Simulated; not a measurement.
La₂O₃

```
CELL_PARAMETERS angstrom
6.26678 0.00000 0.00000
-3.13339 5.42719 0.00000
0.00000 0.00000 3.29977
ATOMIC_POSITIONS crystal
La 0.66667 0.33333 0.50000
La 0.33333 0.66667 0.50000
O 0.50801 0.00000 0.00000
O 0.00000 0.50801 0.00000
O 0.49199 0.49199 0.00000
```

Space group P-62m; a cell that goes back to a database of computed crystals (as listed there, or changed since), not necessarily the ambient phase; computed pressure about 2 GPa in this cell.

Theory: Kohn-Sham DFT of a periodic cell, PBE, built-in PAW.

Core electrons are frozen (PAW), and the valence fields are smoothed inside the atomic spheres.

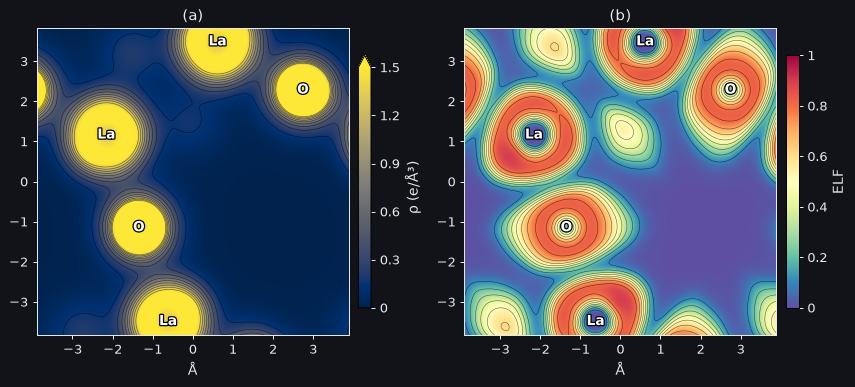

Figure 1. (a) valence electron density; (b) ELF on the (111) plane of the conventional cell.

Q: What does the map show?

A: The section cuts through La and O sites.
La–O (2.45 Å): ρ is about 0.43 e/Å³ halfway; the ELF is about 0.25 at the midpoint (an ionic contact with no shared pair).
The density dies away to nearly zero in the voids.
The features right at La lie inside the PAW spheres, where the map follows smoothed inner orbitals and isn't to be read closely.

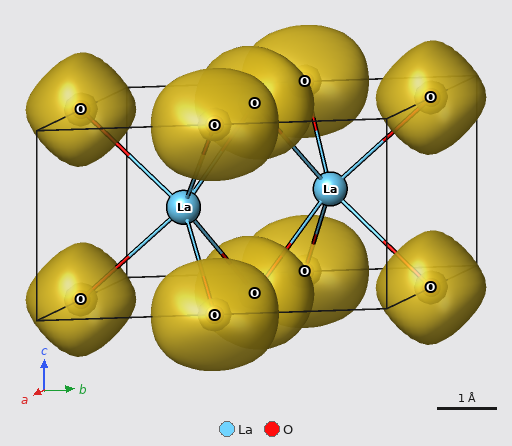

Figure 2. Isosurface of the electron localisation function at 0.6 (yellow), seen slightly off an axis. Only the valence region is drawn (cores and ρ < 0.01 e/Å³ removed). Sticks mark near contacts.

Q: Where are the electrons localised?

A: At this value the surface marks out three regions wrapped around O (the valence shell of each), counted in one cell of 5 atoms. Any copies at cell faces, edges or corners count once.

Q: Does the calculation make it a metal, or give it a gap?

A: It is gapped, with a Kohn–Sham gap of 1.5 eV on the k-point mesh (the band edges may lie off the mesh, which would make the gap smaller).

Cost: a run of the PBE band structure behind this (5 atoms in its input) took 17 s on one thread of Intel Xeon at 2.3 GHz, with a peak memory of 0.54 GiB. Launch command: `dft run input.yaml --threads 1 --pin off --max-ram 3584MiB --backend cpu --events-out ev --progress --plain --runs-dir out`. The host was shared, and the program was a development build.
